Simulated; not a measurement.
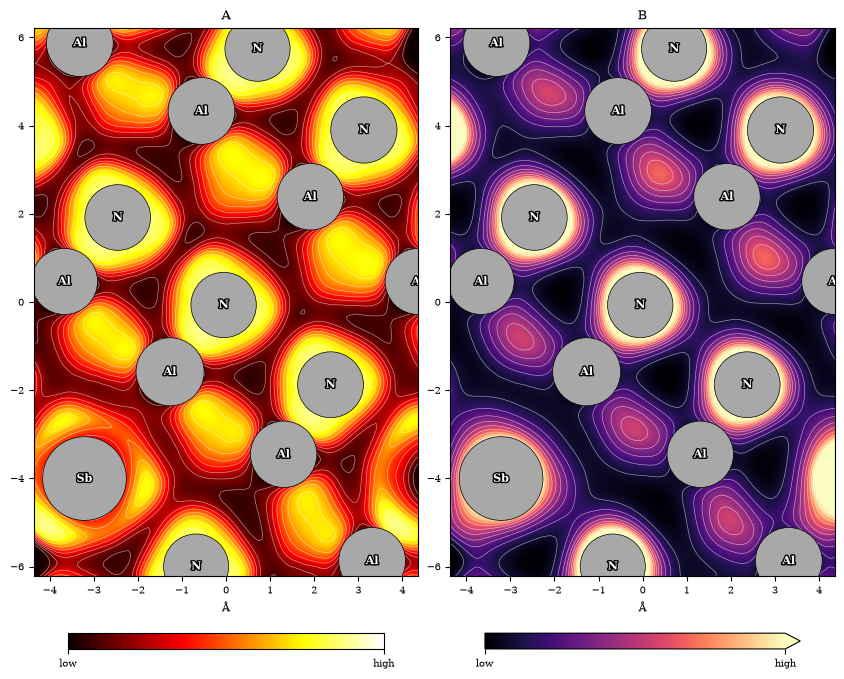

Al24SbN23 (cell with a defect): 2 fields on the (101̄) plane of the calculation cell, with unlabelled colour scales. Grey discs cover the atomic cores.

All numbers below come from DFT PBE, scalar-relativistic, plane waves, PAW.

### Match the panels to the quantities (electron localisation function and valence pseudo-density).

Panel A: electron localisation function. Panel B: valence pseudo-density. From the grid: Al–N (1.89 Å): ρ at the midpoint is about 0.69 e/Å³; the ELF peaks at about 0.90 between the atoms (a shared but strongly polarised pair). Al–N (1.94 Å): ρ is about 0.62 e/Å³ halfway; the ELF peaks at about 0.90 between the atoms.

Run time: a run of the PBE relaxation behind this (48 atoms in its input) needed 62 s on 4 threads of Arm Neoverse V2, with a peak memory of 1.1 GiB. The host was shared, and the program was a development build.
